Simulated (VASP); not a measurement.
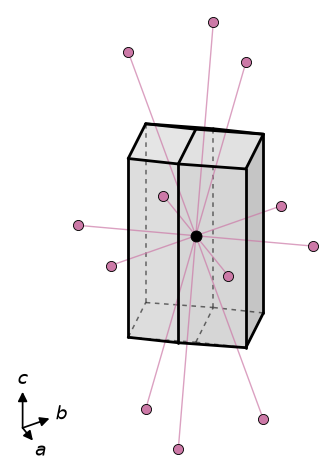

For CrNi, a cell listed in the Materials Project, as set up for an electronic-structure calculation: the Wigner–Seitz cell of the crystal's lattice, with lines to the lattice points that define its faces. The drawing is computed from the coordinates (standard cell, symmetry found to 0.002 Å).

a = 2.489 Å, b = 2.489 Å, c = 12.443 Å, α = 90.00°, β = 90.00°, γ = 120.00°; space group No. 166, R-3m, hexagonal axes.

Question: What is the cell's combinatorial type?

Answer: A rhombic dodecahedron: 12 faces (12 with 4 edges), 24 edges, 14 vertices. Its volume is that of the primitive cell, 22.3 Å³.

Question: Which lattice vectors do the faces bisect?

Answer:
```json
{"example": "a + b", "length (Å)": "2.49", "faces": "6", "edges of each": "4", "area (Å²)": "5.6"}
{"example": "2/3 a + 1/3 b + 1/3 c", "length (Å)": "4.39", "faces": "6", "edges of each": "4", "area (Å²)": "1.9"}
```

Cost: the PBE single point behind this (2 atoms in its input) needed 8.3 min of wall time on one MPI rank of Intel Xeon Platinum 8259CL (Skylake/Cascade Lake). Launch command: `mpirun -np 1 vasp_std > vasp.out`. The host was shared, so the time is rough.
